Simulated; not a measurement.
System: ScBi, space group Fm-3m (No. 225).

The cell holds 2 atoms.

Computed with an electronic-structure code: volume and cell lengths of one structure relaxed by several density functionals; plane waves with PAW datasets, Γ-centred k mesh. All runs: no spin polarisation.

- occupations: Gaussian
- smearing width: 0.1 eV

The space group named is that of the starting cell.

What does the calculation give for the volume by functional? The cases: PBEsol; PBE+D3(BJ); PBE.

PBE+D3(BJ) gives 26.20 Å³/atom, PBEsol 26.20 Å³/atom and PBE 27.43 Å³/atom.

```
functional  volume (Å³/atom)
    PBEsol             26.20
PBE+D3(BJ)             26.20
       PBE             27.43
```

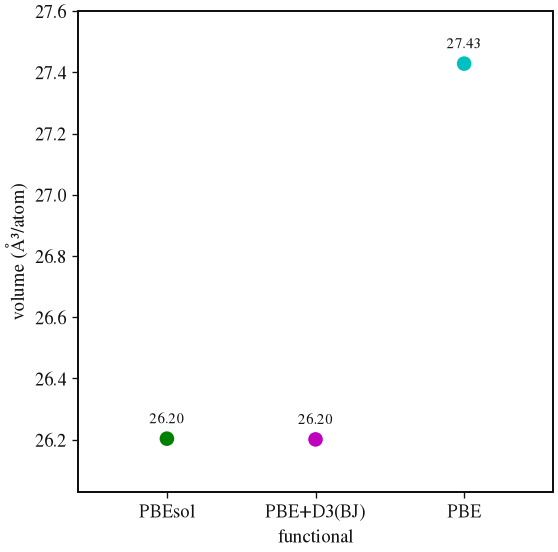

Cost: 3 of the runs behind this (inputs of 2 atoms) needed 24 to 32 s of wall time each, on one thread of Arm Neoverse N1. The hosts were shared with other jobs. The program was a development build.
